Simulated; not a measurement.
Consider AlAs.

Input file:

```
crystal:
  lattice:
    - [0.0, 2.8372982432, 2.8372982432]
    - [2.8372982432, 0.0, 2.8372982432]
    - [2.8372982432, 2.8372982432, 0.0]
  atoms:
    - { symbol: Al, position: [0.0, 0.0, 0.0] }
    - { symbol: As, position: [0.75, 0.75, 0.75] }
basis:
  ecutwfc: 420
kpoints:
  mp_grid: { grid: [8, 8, 8] }
  band_path: { path: [VBM, CBM], npoints: 2 }
hamiltonian:
  xc: pbesol
scf:
  occupations: { method: gaussian, width: 0.02 }
output:
  forces: true
  stress: true
  eigenvalues: true
  write_density: true
  write_potential: true
  elf: true
  volumetric_format: npy
```

Launched as:

```sh
dft run input.yaml --threads 2 --pin off --max-ram 5120MiB --backend cpu --events-out ev --progress --plain --runs-dir out
```

Below, planes, directions and counts refer to the conventional cell (a = 5.67 Å, b = 5.67 Å, c = 5.67 Å, α = 90.00°, β = 90.00°, γ = 90.00°).

Space group F-43m.

Method: DFT PBEsol, scalar-relativistic, plane waves, PAW.

> What will maps of the valence pseudo-density and electron localisation function show?

Al–As (2.46 Å): the density is about 0.47 e/Å³ at the midpoint; the ELF peaks at about 0.90 between the atoms, as expected for localised, covalent bonding.

> Does the calculation give a band gap?

It is gapped, with a Kohn–Sham gap of 1.3 eV on the k-point mesh (the band edges may lie off the mesh, which would make the gap smaller).

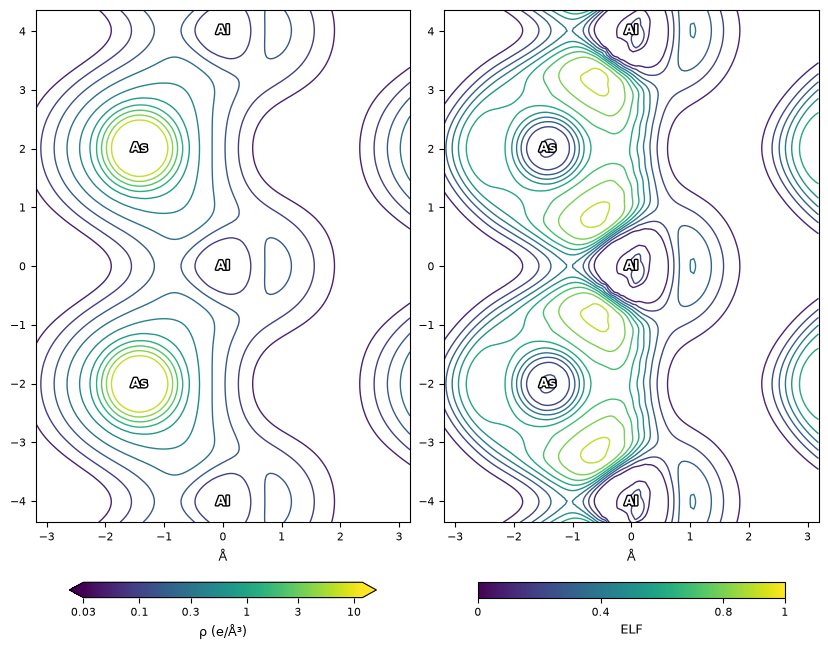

Computed valence pseudo-density and electron localisation function on the (110) plane of the conventional cell, in this order. 

In a PAW calculation such maps are meaningful between the atoms, not at the nuclei.
